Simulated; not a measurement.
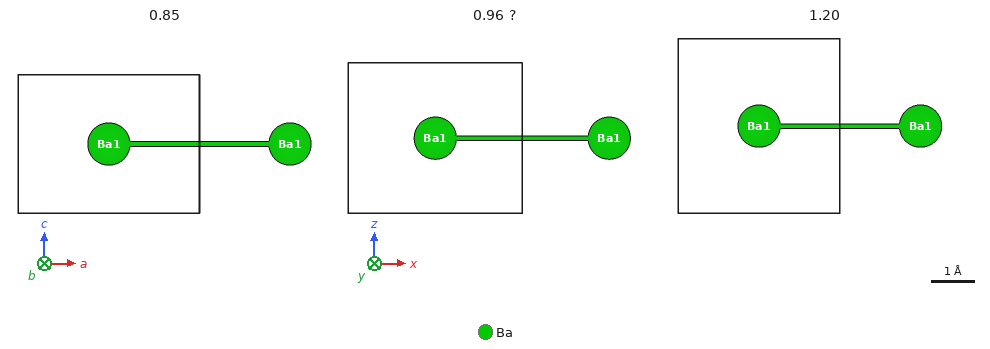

Crystalline Ba (P4/mmm): the ratio of the cell's length along z to its lengths across, counted as 1 for the reference, is changed at fixed volume (a c/a path), with the atoms kept at their fractional coordinates. x, y and z are the Cartesian axes of the input. Style: ball-and-stick. Shown: the cell of the calculation, repeated 2 × 2 × 1 with one cell outlined, along the b axis.

Computed with DFT PBEsol, scalar-relativistic, plane waves, PAW. (plane-wave cutoff 420 eV; k-point mesh 14 × 14 × 14; occupations gaussian; smearing width 0.15 eV; no spin polarisation). Energies (free energies at the smearing named) are counted from the cell as listed in its source, which wasn't relaxed.

| axial ratio over its reference value | E − E(ref) (meV/atom) |
| --- | --- |
| 0.85 | 267 |
| 0.92 | 106 |
| 0.96 | ? |
| 1.00 | 0 |
| 1.10 | −44 |
| 1.20 | −22 |

Question: Estimate the missing energy from the other rows, and compare with the calculation.

Answer: A straight line between the two neighbours gives 53 meV/atom. A cubic through the four nearest rows (0.85, 0.92, 1.00, 1.10) gives, with Lagrange weights, (−0.0853)(267) + (0.6111)(106) + (0.5133)(0) + (−0.0391)(−44) = 44 meV/atom. The calculation gives 44 meV/atom, so the cubic is right to the digits shown and the straight line 9 meV/atom too high, as the curve bends upwards here.

The whole profile:

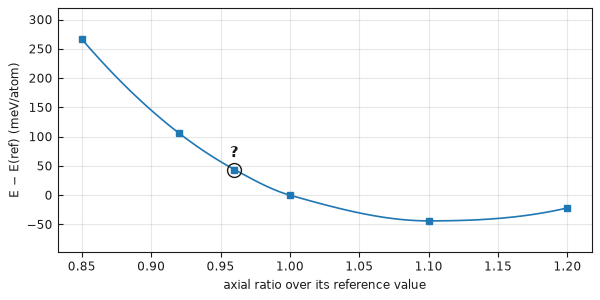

Run times: 6 of the runs behind this (PBEsol single point) needed 11 to 15 s of wall time each (median 14 s), on one thread (processor not recorded). Launch command: `dft run input.yaml --threads 1 --pin off --max-ram 1228MiB --backend cpu --events-out ev --progress --plain --runs-dir out`. The program was a development build.
